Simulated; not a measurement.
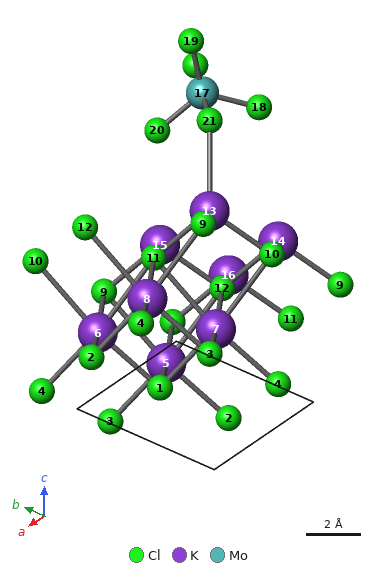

This is the input geometry for a constrained relaxation of a slab of composition K$_{8}$MoCl$_{13}$ (cut from the Fm-3m phase). The picture is a ball-and-stick view of the cell of the calculation, outlined in the plane, without the vacuum (origin shifted), seen from a free direction.

Case: 1 MoCl5 a cell, tilted, over a top K site. The slab is the (1 1 1) face of KCl with MoCl5 on it. 8 atoms are held fixed.

These are results of DFT PBE+D3(BJ), scalar-relativistic, plane waves, PAW, not measurements.

Input
```yaml
crystal:
  lattice:
    - [8.8578477482, 0.0, 0.0]
    - [-4.4289238741, 7.6711211728, 0.0]
    - [0.0, 0.0, 26.6242018006]
  atoms:
    - { symbol: Cl, position: [0.1666666667, 0.3333333333, 0.3004784917] }
    - { symbol: Cl, position: [0.1666666667, 0.8333333333, 0.3004784917] }
    - { symbol: Cl, position: [0.6666666667, 0.3333333333, 0.3004784917] }
    - { symbol: Cl, position: [0.6666666667, 0.8333333333, 0.3004784917] }
    - { symbol: K, position: [0.3333333333, 0.1666666667, 0.3683904094] }
    - { symbol: K, position: [0.3333333333, 0.6666666667, 0.3683904094] }
    - { symbol: K, position: [0.8333333333, 0.1666666667, 0.3683904094] }
    - { symbol: K, position: [0.8333333333, 0.6666666667, 0.3683904094] }
    - { symbol: Cl, position: [0.5, 0.5, 0.4606194623] }
    - { symbol: Cl, position: [0.5, 0.0, 0.4606194623] }
    - { symbol: Cl, position: [0.0, 0.5, 0.4606194623] }
    - { symbol: Cl, position: [0.0, 0.0, 0.4606194623] }
    - { symbol: K, position: [0.6666666667, 0.3333333333, 0.5111813229] }
    - { symbol: K, position: [0.6666666667, 0.8333333333, 0.5111813229] }
    - { symbol: K, position: [0.1666666667, 0.3333333333, 0.5111813229] }
    - { symbol: K, position: [0.1666666667, 0.8333333333, 0.5111813229] }
    - { symbol: Mo, position: [0.8125374795, 0.2800219683, 0.70498995], spin: 1.0 }
    - { symbol: Cl, position: [0.6407315722, -0.0083255491, 0.6925313606] }
    - { symbol: Cl, position: [0.7358669013, 0.4183961953, 0.7615287342] }
    - { symbol: Cl, position: [1.0609971958, 0.429980241, 0.6609059993] }
    - { symbol: Cl, position: [0.6666666667, 0.3333333333, 0.6448942517] }
    - { symbol: Cl, position: [0.9583960781, 0.2267084408, 0.7650818924] }
basis:
  ecutwfc: 420
kpoints:
  mp_grid: { grid: [2, 2, 1] }
hamiltonian:
  xc: pbe
  dispersion: d3bj
scf:
  occupations: { method: gaussian, width: 0.05 }
output:
  forces: true
  eigenvalues: true
  populations: true
  write_density: true
  write_potential: true
  elf: true
  volumetric_format: npy
magnetization:
  spin_polarized: true
relax:
  adjacent_minimum: "off"
  f_tol: 0.04
  max_steps: 100
  constraints: [{ sites: [0, 1, 2, 3, 4, 5, 6, 7] }]
efield:
  axis: 3
  dipole_correction: true
  ramp_width: 0.04
```

Command:
```bash
dft run input.yaml --threads 4 --pin off --max-ram 12288MiB --backend cpu --events-out ev --progress --plain --runs-dir out
```

Question: Predict the outcome.

Answer: Cl22 moves most: 5.20 Å at 28° to the normal (−c side). Largest moves by element: Cl 5.20 Å, Mo 3.29 Å, K 0.66 Å. The cell doesn't change. Among the contacts that change: K13–Cl22 8.946 → 3.872 Å, K16–Cl22 8.226 → 3.813 Å, K15–Cl22 6.946 → 3.077 Å, K14–Cl20 6.186 → 3.165 Å. New bonds form: K13–Cl18 (5.64 → 3.21 Å), K14–Cl18 (5.07 → 3.14 Å), K14–Cl20 (6.19 → 3.16 Å), K15–Cl18 (6.33 → 3.55 Å). Among the angles between lasting bonds that change: K13–Cl21–Mo17 135.3° → 98.6°, Cl11–K13–Cl21 117.8° → 83.1°, Cl10–K13–Cl21 117.8° → 146.7°. After 66 accepted moves (76 points after the start) the energy has fallen by 2.499 eV per cell of the calculation. The largest force component goes from 2.4 to 0.037 eV/Å. The line search rejected the trial steps at points 31, 37, 40, 46, 52, 54, 60, 61 and more of the run. 1 step only repeated the SCF at the same geometry. The forces were under the threshold at step 51, but the run went on from there. The run took 21 min on 4 threads of AMD EPYC 9R45 96-Core Processor (Zen 5) (shared host), peak memory 4.6 GiB.

History of the run:

```json
{"step": "0", "E − E(0), meV/atom": "0.00", "largest force component, eV/Å": "2.3596", "note": ""}
{"step": "1", "E − E(0), meV/atom": "-24.60", "largest force component, eV/Å": "0.8576", "note": ""}
{"step": "2", "E − E(0), meV/atom": "-35.87", "largest force component, eV/Å": "0.3311", "note": ""}
{"step": "3", "E − E(0), meV/atom": "-42.67", "largest force component, eV/Å": "0.1889", "note": ""}
{"step": "4", "E − E(0), meV/atom": "-48.77", "largest force component, eV/Å": "0.2365", "note": ""}
{"step": "5", "E − E(0), meV/atom": "-53.69", "largest force component, eV/Å": "0.1247", "note": ""}
{"step": "6", "E − E(0), meV/atom": "-58.35", "largest force component, eV/Å": "0.1237", "note": ""}
{"step": "7", "E − E(0), meV/atom": "-62.48", "largest force component, eV/Å": "0.1303", "note": ""}
{"step": "8", "E − E(0), meV/atom": "-66.32", "largest force component, eV/Å": "0.1262", "note": ""}
{"step": "9", "E − E(0), meV/atom": "-69.70", "largest force component, eV/Å": "0.1238", "note": ""}
{"step": "10", "E − E(0), meV/atom": "-73.13", "largest force component, eV/Å": "0.1171", "note": ""}
{"step": "13", "E − E(0), meV/atom": "-83.37", "largest force component, eV/Å": "0.1600", "note": ""}
{"step": "17", "E − E(0), meV/atom": "-93.40", "largest force component, eV/Å": "0.1135", "note": ""}
{"step": "20", "E − E(0), meV/atom": "-98.52", "largest force component, eV/Å": "0.1034", "note": ""}
{"step": "24", "E − E(0), meV/atom": "-105.17", "largest force component, eV/Å": "0.0701", "note": ""}
{"step": "27", "E − E(0), meV/atom": "-107.23", "largest force component, eV/Å": "0.1091", "note": ""}
{"step": "31", "E − E(0), meV/atom": "-109.30", "largest force component, eV/Å": "2.2129", "note": "rejected"}
{"step": "34", "E − E(0), meV/atom": "-110.51", "largest force component, eV/Å": "0.1390", "note": ""}
{"step": "38", "E − E(0), meV/atom": "-111.06", "largest force component, eV/Å": "0.2055", "note": ""}
{"step": "41", "E − E(0), meV/atom": "-111.21", "largest force component, eV/Å": "0.0672", "note": ""}
{"step": "45", "E − E(0), meV/atom": "-111.35", "largest force component, eV/Å": "0.0933", "note": ""}
{"step": "48", "E − E(0), meV/atom": "-111.44", "largest force component, eV/Å": "0.0834", "note": ""}
{"step": "52", "E − E(0), meV/atom": "-108.80", "largest force component, eV/Å": "0.2759", "note": "rejected"}
{"step": "55", "E − E(0), meV/atom": "-111.61", "largest force component, eV/Å": "0.0971", "note": ""}
{"step": "59", "E − E(0), meV/atom": "-111.75", "largest force component, eV/Å": "0.0996", "note": ""}
{"step": "62", "E − E(0), meV/atom": "-111.80", "largest force component, eV/Å": "0.0639", "note": ""}
{"step": "66", "E − E(0), meV/atom": "-112.15", "largest force component, eV/Å": "0.0881", "note": ""}
{"step": "69", "E − E(0), meV/atom": "-112.62", "largest force component, eV/Å": "0.0641", "note": ""}
{"step": "73", "E − E(0), meV/atom": "-113.41", "largest force component, eV/Å": "0.0900", "note": ""}
{"step": "76", "E − E(0), meV/atom": "-113.61", "largest force component, eV/Å": "0.0372", "note": ""}
```

The end point in the same view:

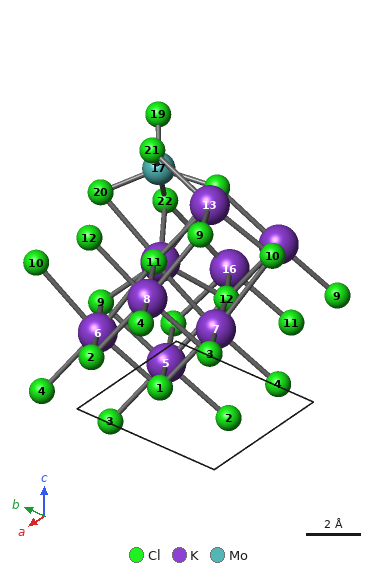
